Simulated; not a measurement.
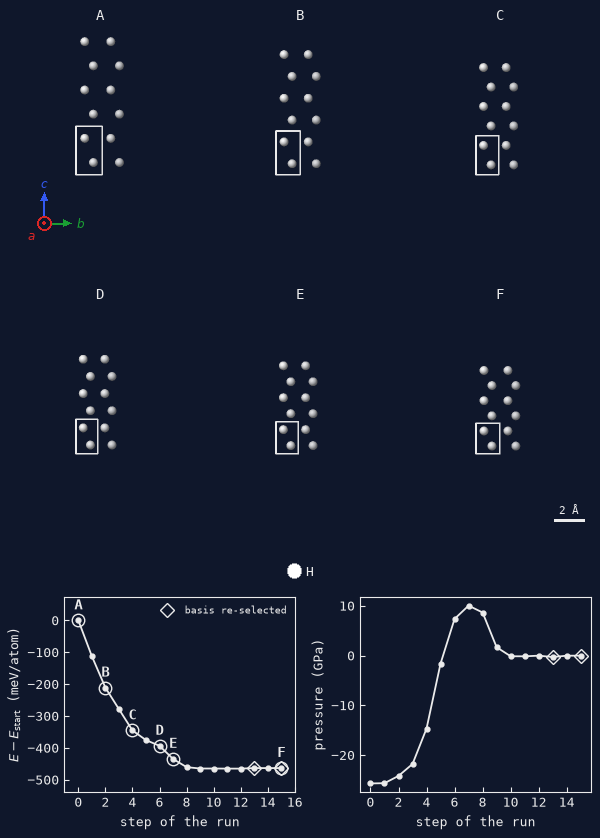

Frames of a relaxation of a crystal of H (set up in P6_3/mmc), marked on the history of the run. A ball-and-stick model of the cell of the calculation, repeated 1 × 2 × 3 with one cell outlined, seen along the a axis.

Case: cell and atoms relaxed from 1.0 times the given volume.

Theory: DFT, LDA, PAW with the program's default frozen-core files, scalar-relativistic.

Input
```yaml
crystal:
  lattice:
    - [2.015, 0.0, 0.0]
    - [-1.0075, 1.7450411886, 0.0]
    - [0.0, 0.0, 3.237]
  atoms:
    - { symbol: H, position: [0.3333333333, 0.6666666667, 0.25] }
    - { symbol: H, position: [0.6666666667, 0.3333333333, 0.75] }
kpoints:
  mp_grid: { grid: [14, 14, 8] }
scf:
  occupations: { method: fermi_dirac, width: 0.02 }
hamiltonian:
  xc: lda
  pseudopotentials: { kind: paw }
output:
  forces: true
  stress: true
  efg: { contact_densities: true }
relax:
  f_tol: 0.005
  max_steps: 80
  cell: {}
```

Run as
```bash
dft run input.yaml --threads 1 --pin off --max-ram 2048MiB --backend cpu --events-out ev --progress --plain --runs-dir out
```

What happens along the run?

After 13 accepted moves (15 points after the start) the energy has fallen by 463 meV per atom. All forces vanish by symmetry, so only the cell relaxes. The pressure goes from −25.68 to −0.01 GPa. The SCF was repeated twice at an unchanged geometry on a basis and grid sized afresh for the cell, which shifted the energy by 1.7 meV per atom at most. The atoms keep their places relative to the cell (all moves are under 0.005 Å). The drawn cell changes as follows: a = b 2.015 → 1.847 Å (−8.3 %), c 3.237 → 2.024 Å (−37.5 %); the volume changes by −47.5 %. The space group stays P6_3/mmc (No. 194). The run took 3.9 s on 1 thread of Intel(R) Xeon(R) 6975P-C (Granite Rapids) (shared host), peak memory 0.28 GiB. Energy changes below include the shifts from bases selected anew. From step 0 to 2: volume −22.5 %, energy −211 meV per atom. From step 2 to 4: volume −21.7 %, energy −134 meV per atom. From step 4 to 6: volume −19.7 %, energy −48.2 meV per atom. From step 6 to 7: volume −1.6 %, energy −41.1 meV per atom. From step 7 to 15: volume +9.4 %, energy −28.7 meV per atom.

```csv
step,"E − E(0), meV/atom","pressure, GPa","volume, Å³/atom",note
0,0.00,-25.68,5.691,
1,-112.46,-25.63,5.008,
2,-210.90,-24.17,4.410,
3,-278.41,-21.78,4.005,
4,-345.21,-14.65,3.454,
5,-375.37,-1.59,2.971,
6,-393.38,7.38,2.775,
7,-434.45,10.04,2.732,
8,-460.19,8.66,2.794,
9,-464.55,1.69,2.956,
10,-464.54,-0.13,3.000,
11,-464.86,-0.14,3.001,
12,-464.87,-0.01,2.997,
13,-463.16,-0.29,2.997,"same geometry, new basis"
14,-463.19,-0.01,2.990,
15,-463.16,-0.01,2.990,"same geometry, new basis"
```
